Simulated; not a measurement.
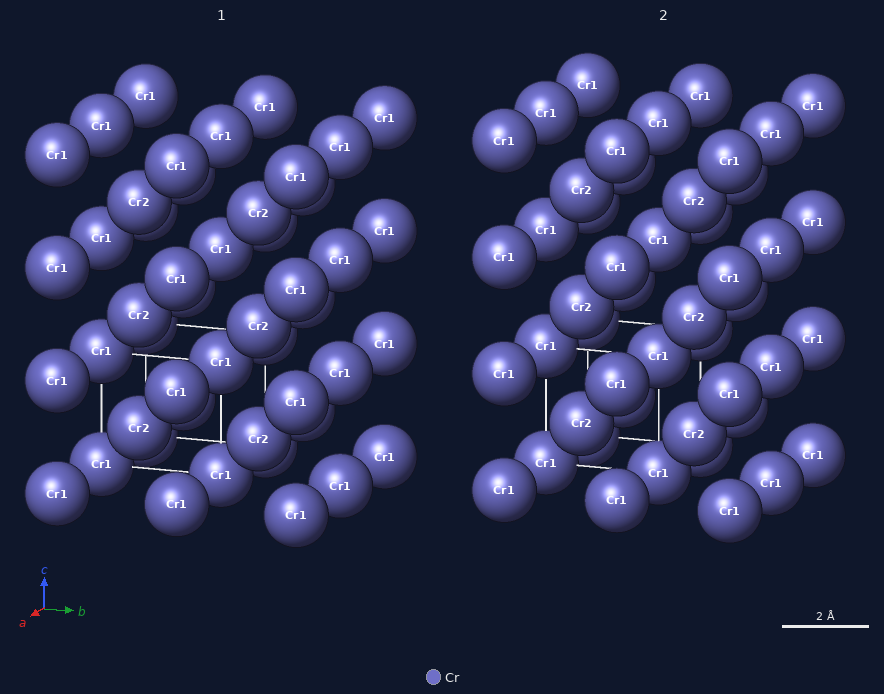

Two geometries of solid Cr (set up in Im-3m): one is the relaxed structure, the other was perturbed away from it. A spheres-only model of the cell of the calculation, repeated 2 × 2 × 3 with one cell outlined, seen slightly off an axis.

All numbers below come from DFT PBEsol, scalar-relativistic, plane waves, PAW. Settings: plane-wave cutoff 420 eV; k-point mesh 14 × 14 × 14; occupations gaussian; smearing width 0.1 eV; no spin polarisation.

Which one is perturbed?

Answer. Structure 1 is the perturbed one. Biaxial strain in the a–b plane, +6.0 %, is applied. The c axis and the atoms are relaxed. It costs 132 meV per atom. The pressure goes from 0.0 to −18.7 GPa. The principal stresses (compression positive) are 0.0 GPa along c and −28.0 GPa across it. Cell: a = b 2.814 → 2.983 Å (+6.0 %), c 2.814 → 2.727 Å (−3.1 %). Volume +8.9 %. No atom moves by more than 0.005 Å relative to the cell. Near-neighbour distances before and after: Cr–Cr 2.814 → 2.727 Å, Cr–Cr 2.437 → 2.512 Å. The space group (tolerance 0.01 Å) goes from Im-3m (No. 229) to I4/mmm (No. 139).

Wall time of the runs with 2 atoms in the input, where recorded: PBEsol single point, 4.2 s; PBEsol cell relaxation, 75 s. They ran on one thread (processor not recorded). Each time covers all that its run computed. The program was a development build.
